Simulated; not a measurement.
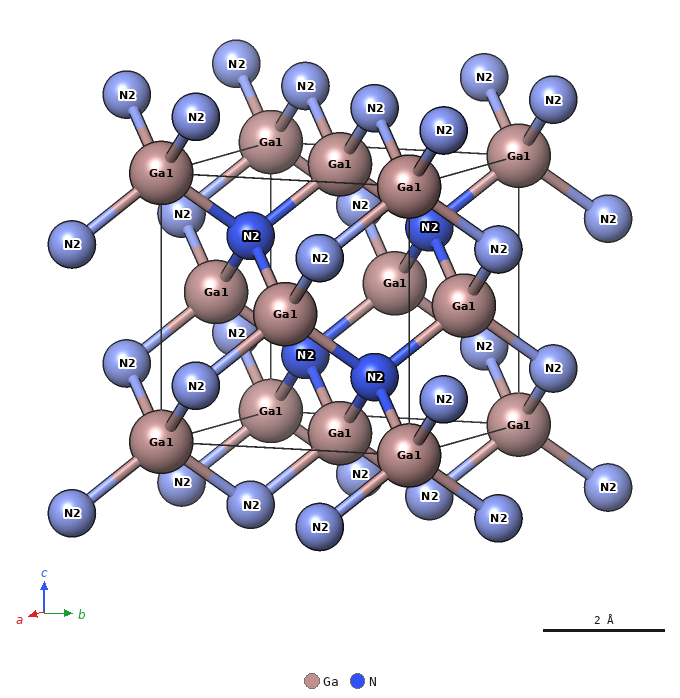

Fig. 1: The input geometry (ball-and-stick view of the cell 4 times as large as that of the calculation, set on its symmetry axes, seen slightly off an axis; neighbours outside the cell are drawn fainter; atoms are numbered from 1 in the order of the input).

## Single-point calculation, with input and output: GaN

- system: GaN (F-43m, 2 atoms in the cell)
- method: DFT LDA, scalar-relativistic, plane waves, PAW, no spin polarisation

The structure derives from a Materials Project entry. Figures and captions count atoms from 1; the log counts them from 0 in places.

### Log
```
Engine: dft, x86_64-unknown-linux-gnu
Pseudopotentials: kind: paw
Pseudopotential: Ga, paw, valence charge 13, recommended cutoff 420 eV (normal), Ga.paw
Pseudopotential: N, paw, valence charge 5, recommended cutoff 420 eV (normal), N.paw
Functional definition: SPW92
  exchange = slater_x
  correlation = pw_c
Crystal: 2 atoms, lattice volume = 22.888 Å³
Basis set: ecut = 420 eV, 459 PW (Γ)
Bands: 13, of which v1, the nominal top of the filled ones, is band 9 counted from 1 (8 counted from 0)
Symmetry: 24 space group operations
Space group: F-43m (ITA 216), of the structure as read, at distance tolerance 2.8e-5 Å
k-points: 29 of 512 (time reversal used)
Non-local potential: Ga, projectors of the file, l = 0: 2, l = 1: 2, l = 2: 3, l = 3: 1
Non-local potential: N, projectors of the file, l = 0: 2, l = 1: 2, l = 2: 1
PAW form: soft (Blöchl's): semilocal exchange-correlation on the pseudo side does not see the compensation charge
PAW frozen core: Ga, regenerated for the run's functional, and the local potential with it (the file was generated under x = pbe(κ = 0.804, μ = 0.2195149727645171), c = pbe(β = 0.06672455060314922))
PAW frozen core: N, regenerated for the run's functional, and the local potential with it (the file was generated under x = pbe(κ = 0.804, μ = 0.2195149727645171), c = pbe(β = 0.06672455060314922))
PAW one-centre angular grid: Ga, 590 points (default); XC on 64 Gauss nodes
PAW one-centre angular grid: N, 110 points (default); XC on 64 Gauss nodes
Initial density: superposition of atomic densities (neutral atoms: chi_scale 0, normalization atom), corrected by the library's trained network
Initial wavefunctions: pseudopotential atomic-orbital guess
Functional: x = slater, c = lda
SCF iter   1: F=—  HF=-4082.078108 eV  |F-HF|=—  |Δ(HF+E_count)|=         —  Δρ=1.32e-2  dr2=3.85e-2  ethr=1.77e-3  ⟨swp⟩=4.7  Hψ=1906  notcnv=0
preconditioner: auto → none  [insulator: Δε(μ)=1.625 eV  Ē_g=18.627 eV  σ=0.100 eV  W_gap=1.00  n_scr=8 (ndim 8)  ℏωp=32.9 eV  f_vac=0.001  D(μ)=0.00/eV (n_scr^D=0)  ε∞_Penn≈4.1]
SCF iter   2: F=—  HF=-4082.068339 eV  |F-HF|=—  |Δ(HF+E_count)|=   9.77e-3  Δρ=4.72e-3  dr2=5.41e-3  ethr=2.14e-4  ⟨swp⟩=1.0  Hψ=609  notcnv=0
SCF iter   3: F=—  HF=-4082.066906 eV  |F-HF|=—  |Δ(HF+E_count)|=   1.43e-3  Δρ=1.47e-3  dr2=1.85e-4  ethr=3.01e-5  ⟨swp⟩=2.7  Hψ=564  notcnv=0
SCF iter   4: F=—  HF=-4082.066751 eV  |F-HF|=—  |Δ(HF+E_count)|=   1.55e-4  Δρ=3.95e-4  dr2=1.06e-5  ethr=1.03e-6  ⟨swp⟩=2.1  Hψ=585  notcnv=0
SCF iter   5: F=—  HF=-4082.066747 eV  |F-HF|=—  |Δ(HF+E_count)|=   4.19e-6  Δρ=2.44e-5  dr2=6.76e-8  ethr=5.89e-8  ⟨swp⟩=2.7  Hψ=587  notcnv=0
SCF iter   6: F=-4082.066747 eV  HF=-4082.066747 eV  |F-HF|=1.19e-9  |Δ(HF+E_count)|=   7.82e-9  Δρ=4.05e-6  dr2=2.65e-9  ethr=3.76e-10  ⟨swp⟩=2.1  Hψ=1342  notcnv=0
SCF 1 converged in 6 iterations: F = -4082.066747 eV  dr2 = 2.65e-9
  greatest PAW one-centre occupation: 0.996 electrons in one spin orbital (limit 2), on the Ga atom at site 0 (counted from 0), in its partial waves of l = 2
SCF converged after 6 iterations
Free energy (F): -4082.066747 eV
Harris-Foulkes:  -4082.066747 eV  (|F-HF|=1.19e-9)
Internal energy: -4082.066747 eV  (E = F + TS)
E sigma→0 (E₀):  -4082.066747 eV
Fermi energy:    10.149509 eV
--- Per-component energies (eV) ---
  E_band       = -13.122011
  E_kinetic    = 246.494027
  E_local      = -1953.281151  (includes V_loc(G=0)·N_el)
  E_nonlocal   = 477.482925
  E_hartree    = 895.550121
  E_xc         = -127.671752
  E_vxc        = -133.990904  (∫ρ·V_xc dr)
  E_paw        = -2035.014607  (= ΣΔE_a)
  E_vpaw       = -440.928075  (= ΣTr[D̂ρ^β])
  E_aug_tail   = 0.000119  (compensation charges beyond the density's cutoff)
  E_ewald      = -1587.434954
  E_core_change = 1.808524  (= ΣΔE_core)
  E_smearing   = -0.000000  (= −TS)
  E_closure    = 0.000000  (closes the sum)
  Σ components = -4082.066747   (vs F -4082.066747, Δ=0.00e0)
--- Forces (eV/Å), atoms counted from 1 ---
  atom   1  Ga    -0.00000000     0.00000000     0.00000000
  atom   2  N      0.00000000    -0.00000000    -0.00000000
  max |Σ_I F_I| component: 5.55e-17 eV/Å
--- Stress (GPa, compression-positive) ---
       -6.491193      -0.000000      -0.000000
       -0.000000      -6.491193       0.000000
       -0.000000       0.000000      -6.491193
  P = ⅓ Tr σ = -6.4912 GPa (-64.912 kbar)
--- Band table (eV; the first three rows and the last of 29) ---
  k-point 0: bands = ["-6.5258", "-4.3060", "-4.3060", "-4.3060", "-3.9908", "-3.9908", "9.2804", "9.2804", "9.2804", "11.0124", "19.3981", "19.3981", "19.3981"]
  k-point 1: bands = ["-6.3580", "-4.2856", "-4.2856", "-4.2370", "-3.9925", "-3.9925", "7.7574", "9.1167", "9.1167", "12.1383", "18.6901", "19.6360", "19.6360"]
  k-point 2: bands = ["-5.9985", "-4.2458", "-4.2458", "-3.9861", "-3.9861", "-3.9062", "5.4112", "8.7529", "8.7529", "13.2880", "17.8914", "19.8642", "19.8642"]
  k-point 28: bands = ["-5.5415", "-4.1612", "-4.1350", "-3.9815", "-3.9803", "-1.8212", "3.4990", "5.5415", "5.5929", "15.4008", "17.5039", "19.4281", "20.1909"]
```

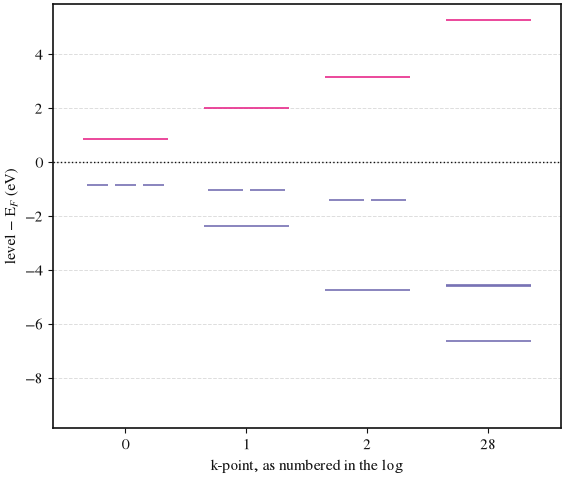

Fig. 2: Kohn–Sham levels near the Fermi level (dotted) at the few k-points that the log prints; levels within 0.02 eV of each other stand side by side. Among these points the highest filled and lowest empty levels are 1.73 eV apart, which is the gap on the mesh.

This output came from the following input.

### Input file
```yaml
crystal:
  lattice:
    - [0.0, 2.2535006075, 2.2535006075]
    - [2.2535006075, 0.0, 2.2535006075]
    - [2.2535006075, 2.2535006075, 0.0]
  atoms:
    - { symbol: Ga, position: [0.0, 0.0, 0.0] }
    - { symbol: "N", position: [0.75, 0.75, 0.75] }
basis:
  ecutwfc: 420
kpoints:
  mp_grid: { grid: [8, 8, 8] }
hamiltonian:
  xc: lda
scf:
  occupations: { method: gaussian, width: 0.1 }
output:
  forces: true
  stress: true
  eigenvalues: true
```

Run as:
```bash
dft run input.yaml --threads 1 --pin off --max-ram 3072MiB --backend cpu --events-out ev --progress --plain --runs-dir out
```

### Summary

| quantity | value |
| --- | --- |
| outcome | converged |
| space group (tolerance 0.01 Å) | F-43m (216) |
| electrons treated | 18 |
| free energy | −4082.0667 eV |
| Fermi energy | 10.150 eV |
| gap on the k-point mesh | 1.73 eV |
| pressure | −6.49 GPa |
| largest force (length of the vector) | under 0.001 eV/Å |
| hardware | 1 thread of Intel Xeon Gold (Sapphire Rapids), 64 GiB of memory available, shared host |
| wall time | 0.66 s |
| peak memory | 0.33 GiB |

### Remarks

The cell is under a tension of 6.5 GPa at this level, so it is not at its volume of zero pressure.
